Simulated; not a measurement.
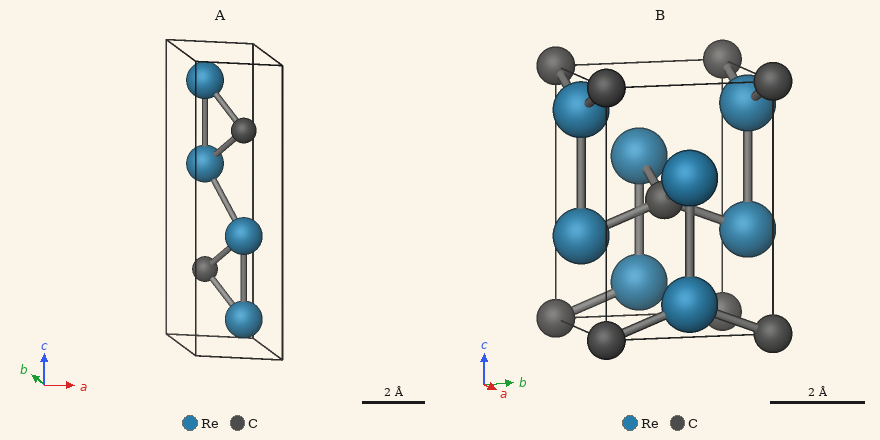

Two structures of Re₂C, each relaxed to rest (conventional cells in solid outline, small ones repeated, not to one scale). Method: DFT PBE, scalar-relativistic, plane waves, PAW, without spin polarisation.

Which structures are these?

Answer. A: 6 atoms a cell on a primitive hexagonal lattice, P6_3/mmc. B: 6 atoms a cell on a primitive tetragonal lattice, P4_2/nmc.

Which polymorph is favoured?

Answer. A is lower, by 857 meV/atom at this level of theory (energies at zero smearing). Volumes: A 11.7, B 12.7 Å³/atom.

One or both may be structure types tried for this composition rather than known phases.

Time and hardware: of two timed runs behind this (PBE cell relaxation), the shorter took 11 s of wall time and the longer 2.5 min, on 1 to 2 threads of Intel Xeon Platinum 8259CL (Skylake/Cascade Lake) or Intel Xeon Platinum 8581C (Emerald Rapids). Shared hosts; development build.
